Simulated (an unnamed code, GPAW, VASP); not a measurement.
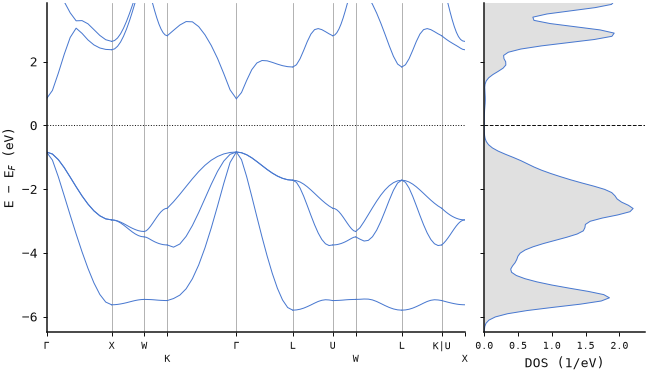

Band structure and density of states. Energies are counted from the Fermi level, put mid-gap where there is a gap. The DOS curve is built from the levels of the k mesh with Gaussians 0.55 eV wide, which also blur the band edges; ripples of that width can come from the mesh.

Q: Which of these calculations gave it?
A. zincblende CdTe, space group F-43m (No. 216), 2 atoms in the primitive cell (cubic a = 6.410 Å); HSE06
B. NbP, space group I4_1md, 4 atoms in the primitive cell, strain xy of −0.04 (a = 3.216 Å, c = 11.480 Å (tetragonal axes)); PBEsol
C. Pd₂Al₃, space group P-3m1, 5 atoms in the cell (a = 4.212 Å, c = 5.172 Å (hexagonal axes)); PBEsol

A: A. A semiconductor. The gap along this path is 1.67 eV and direct: both edges lie at Γ. Three bands meet at the valence-band top at Γ: it is triply degenerate (spin aside). The direct gaps are 5.41 eV at U, 5.41 eV at K and 1.67 eV at Γ. A face-centred cubic lattice: the path Γ–X–W–K–Γ–L–U–W–L–K|U–X runs through the special points of its Brillouin zone.

Computed with VASP 6.6.1: HSE06, VASP PAW PBE potentials, release 64 (Cd, Te), no spin polarisation, no spin-orbit coupling, 6×6×6 k mesh, 520 eV cutoff, Gaussian smearing of 0.02 eV.

The PAW data sets were made with another functional. Spin-orbit coupling is left out, which matters for Te. The cell is at 3 GPa in this functional. The cell was derived from a database entry in an earlier step, so it needn't be the measured one.

How long it took:

- VASP: 70 min of wall time on 1 core of an Intel Xeon 6975P-C (Granite Rapids), started by `mpirun -np 1 vasp_std > vasp.out`.

The time is that of one run on a shared host, so it is rough. VASP's time is the sum of 2 launches, one after the other.
